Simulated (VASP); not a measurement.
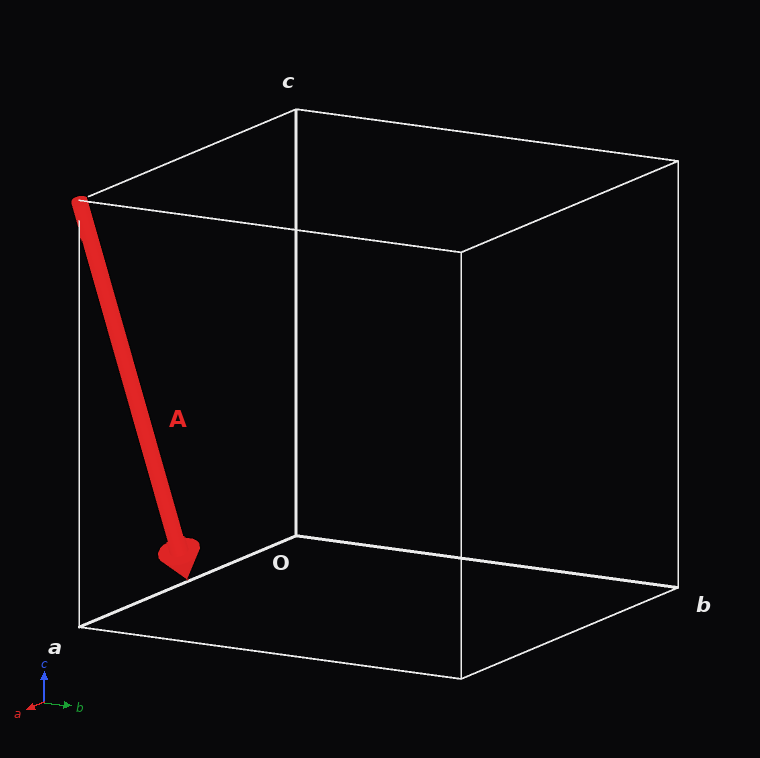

For ScF₃, the geometry relaxed with VASP Kohn-Sham DFT of a periodic cell, PBE, VASP PAW PBE potentials, recommended, release 54 (VASP): the arrow starts at a corner of the unit cell and ends on its surface; where a tip isn't a corner, dashed lines run from it parallel to the axes. Geometry calculated from the standardised cell; symmetry tolerance 0.002 Å.

a = 4.069 Å, b = 4.069 Å, c = 4.069 Å, α = 90.00°, β = 90.00°, γ = 90.00°.

Q: Give [uvw] of the arrow.

A: Arrow A runs from (1, 0, 1) to (1/2, 0, 0), so [−1 0 −2].

Q: How long is the vector ua + vb + wc?

A: 9.099 Å.

Time and hardware: the PBE cell relaxation behind this (4 atoms in its input) needed 28 s of wall time on one MPI rank of Intel Xeon 6975P-C (Granite Rapids). The host was shared with other jobs, which can slow a run.
